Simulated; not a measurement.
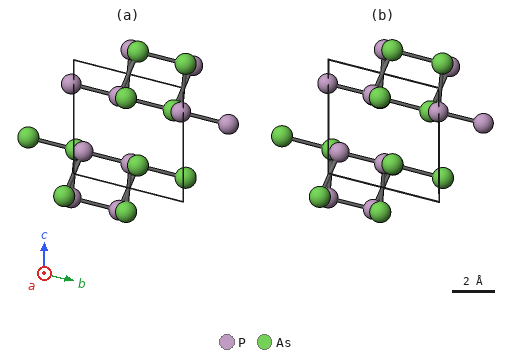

The structure of a crystal of AsP (set up in P-1) before (left) and after (right) a relaxation, at one scale.

Style: ball-and-stick. Shown: the cell of the calculation, along the a axis.

Case: 4 of 8 P sites taken by As, cell and atoms relaxed.

Level of theory: DFT PBEsol, scalar-relativistic, plane waves, PAW.

The input:
```yaml
crystal:
  lattice:
    - [3.5234952366, 0.0, -4.2457422606]
    - [3.5234952366, 0.0, 4.2457422606]
    - [-1.7617476183, -5.2885971525, 0.0]
  atoms:
    - { symbol: P, position: [0.5865102874, 0.5221043431, 0.217229261] }
    - { symbol: As, position: [0.0865102874, 0.0221043431, 0.217229261] }
    - { symbol: As, position: [0.0221043431, 0.5865102874, 0.217229261] }
    - { symbol: P, position: [0.5221043431, 0.0865102874, 0.217229261] }
    - { symbol: As, position: [0.4134897126, 0.4778956569, 0.782770739] }
    - { symbol: P, position: [0.9134897126, 0.9778956569, 0.782770739] }
    - { symbol: P, position: [0.9778956569, 0.4134897126, 0.782770739] }
    - { symbol: As, position: [0.4778956569, 0.9134897126, 0.782770739] }
basis:
  ecutwfc: 420
kpoints:
  mp_grid: { grid: [8, 8, 8] }
hamiltonian:
  xc: pbesol
scf:
  occupations: { method: gaussian, width: 0.1 }
output:
  forces: true
  stress: true
  eigenvalues: true
relax:
  adjacent_minimum: "off"
  f_tol: 0.015
  max_steps: 60
  cell: { stress_tol: 0.15 }
```

Launched with:
```bash
dft run input.yaml --threads 1 --pin off --max-ram 2560MiB --backend cpu --events-out ev --progress --plain --runs-dir out
```

> Summarise the run.

The run was cut off at its time limit before it had confirmed the relaxation, so the last structure need not be the relaxed one. The largest moves relative to the cell, 0.087 Å, are those of P1 and P6. P6 goes roughly along [1 3 1]. By element the largest moves are P 0.087 Å, As 0.062 Å. Cell: a 5.517 → 5.544 Å (+0.5 %), b 5.517 → 5.576 Å (+1.1 %), c 5.574 → 5.577 Å (+0.1 %), α 101.6° → 101.8°, β 101.6° → 101.2°, γ 100.6° → 100.9°. Volume +1.6 %. Near-neighbour distances that change, for instance: P1–P4 2.364 → 2.232 Å, As2–As3 2.364 → 2.493 Å, As2–P4 2.364 → 2.377 Å, As2–P6 2.362 → 2.373 Å. The space group stays P-1 (No. 2). Over 2 geometry steps the energy falls by 30.5 meV per atom. The largest force component goes from 0.78 to 0.05 eV/Å. Pressure: 0.99 GPa at the start and −0.08 GPa at the end. Cost: 15 min on 1 thread of Arm Neoverse N1 (shared host), peak memory 1.4 GiB.
